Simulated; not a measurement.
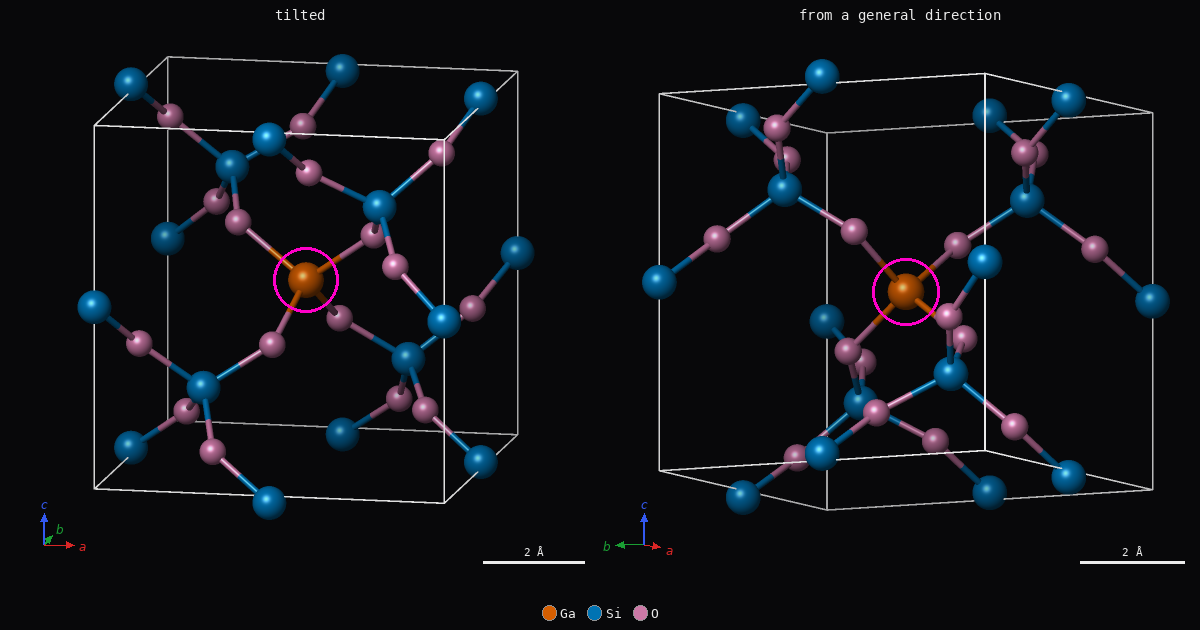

The image is a ball-and-stick drawing of a crystal, viewed slightly off an axis and from a general direction. One supercell is outlined, and atoms on its boundary appear in each equivalent place. The host is SiO2, in a cell of 24 sites, and the cell is neutral. A ring marks the defect's site.

> How does this supercell depart from the perfect host?

Gallium on a silicon site (a substitutional impurity). It is bonded to four O in a tetrahedral arrangement at about 1.8 Å.

All computed values are from DFT PBE, scalar-relativistic, plane waves, PAW. Settings: a 420 eV plane-wave basis, 2×2×2 k-mesh, Gaussian smearing of 0.02 eV, collinear spins.

> Does a spin moment come with the defect?

Yes, a net moment of 1.0 μB per cell in this solution.

The atoms were relaxed in the host's cell with the program, DFT PBE, scalar-relativistic, plane waves, PAW.

Run time: the PBE relaxation behind this (24 atoms in its input) took 22 s of wall time on 8 threads of Arm Neoverse V2, with a peak memory of 0.72 GiB. The machine was shared, so the time is rough. The program was a development build.
